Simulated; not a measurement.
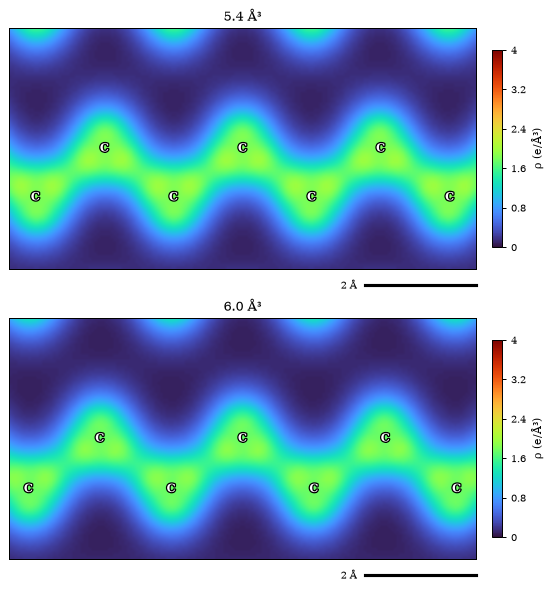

C. The valence charge density (pseudo) of cells scaled evenly to different volumes (given per atom above each panel), on the (011̄) plane of each (indices in the axes of the cell below), at one length scale and on one colour scale.

Level of theory: Kohn-Sham DFT of a periodic cell, PBE, built-in PAW.

Core electrons are frozen (PAW), and the valence fields are smoothed inside the atomic spheres.

The largest cell:

```xyz
2
Lattice="0.0000 1.8183 1.8183 1.8183 0.0000 1.8183 1.8183 1.8183 0.0000" Properties=species:S:1:pos:R:3 pbc="T T T"
C     2.7275    2.7275    2.7275
C     1.8183    1.8183    1.8183
```

| volume (Å³/atom) | C–C contact in the plane (Å) | ρ at its midpoint (e/Å³) | pressure (GPa) | gap on the mesh (eV) | 
| --- | --- | --- | --- | --- |
| 5.44 | 1.524 | 1.693 | 21.1 | 4.24 | 
| 5.90 | 1.565 | ? | ? | ? | 
| 6.01 | 1.575 | 1.533 | −21.2 | 4.03 | 

What values belong in the row with question marks?

Over the known rows ln ρ falls by 1.95 per Å of C–C distance (the line through the two), which gives 1.563 e/Å³ at 1.565 Å; the calculation gives 1.562 e/Å³. For the pressure, a straight line in volume between the neighbouring rows gives −13.0 GPa; the calculation gives −14.3, lower because pressure rises ever faster on compression. For the gap on the mesh, a straight line in volume between the neighbouring rows gives 4.07 eV; the calculation gives 4.07.

Cost: 3 timed runs behind this (PBE single point; inputs of 2 atoms) took 0.84 to 0.98 s of wall time each, on one thread of Intel Xeon at 2.3 GHz. Launch command: `dft run input.yaml --threads 1 --pin off --max-ram 3584MiB --backend cpu --events-out ev --progress --plain --runs-dir out`. The hosts were shared, and the program was a development build.
